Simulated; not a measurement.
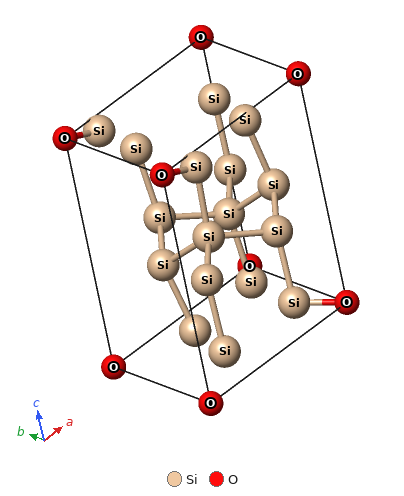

We look at a ball-and-stick model of the crystal slightly off an axis. The box is the simulation cell; atoms on or close to its faces, edges and corners are drawn wherever they repeat. Cell: a = 7.685 Å, b = 7.685 Å, c = 7.685 Å, α = 60.00°, β = 60.00°, γ = 60.00°.

The material is Si16O. The cell has no symmetry but its translations (space group P1). With Z = 1, the cell contains 16 Si, 1 O. O bonds to two Si in a bent arrangement at about 1.7 Å. The bonds build a three-dimensional framework.

The structure was taken from a structure listed in the Materials Project, repeated into a supercell with a point defect put in. Later steps of the study changed the cell or its atoms. The atoms were relaxed in a fixed cell with the program, DFT PBEsol, scalar-relativistic, plane waves, PAW.

The PBEsol relaxation behind this (17 atoms in its input) took 3 min (wall time) on 4 threads of Arm Neoverse V1, with a peak memory of 0.79 GiB. The host was shared, and the program was a development build.
